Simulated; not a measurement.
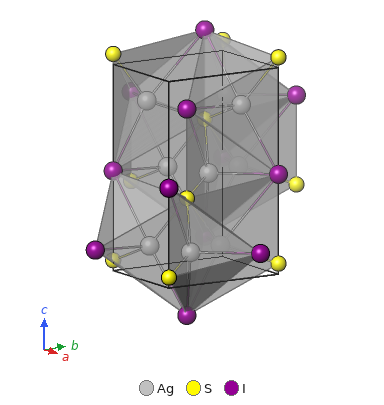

The crystal in a polyhedral representation, seen slightly off an axis. The conventional unit cell is outlined; an atom on or near a face, edge or corner is repeated at each equivalent position. Some atoms of the next cells are drawn as well.

Ag3SI, space group R3 (No. 146), a = 6.585 Å, b = 6.585 Å, c = 8.131 Å, α = 90.00°, β = 90.00°, γ = 120.00°. Source of the structure: a structure based on an entry of the Crystallography Open Database. The cell was then strained or its atoms displaced on purpose. An electronic-structure calculation with the program was run on it.

This one geometry was computed with an electronic-structure code (DFT, plane waves, PAW) at three levels of theory: r2SCAN, HSE06 and PBE. It was relaxed with r2SCAN and then strained.

How does the band gap change with the level of theory?

Answer. PBE: a gap of 0.72 eV, indirect; r2SCAN: a gap of 1.12 eV, indirect; HSE06: a gap of 1.63 eV, indirect.

Collect the results in a table.

Answer.
| level | cutoff (eV) | k-mesh of the run's cell | gap (eV) | pressure (GPa) |
| --- | --- | --- | --- | --- |
| r2SCAN | 500 | 6×6×6 | 1.12 | 11.0 |
| HSE06 | 420 | 4×4×4 | 1.63 | 11.3 |
| PBE | 420 | 6×6×6 | 0.72 | 11.9 |

Gaps are taken on the k-mesh, the band path or extra points of each run.

Wall-clock times with 5 atoms in the input: PBE single point, 5.6 s; r2SCAN single point, 13 s; HSE06 single point, 1.7 min. They ran on 4 threads of Arm Neoverse V1. The times give a sense of scale, and aren't a controlled comparison. The hosts were shared with other jobs. The program was a development build.
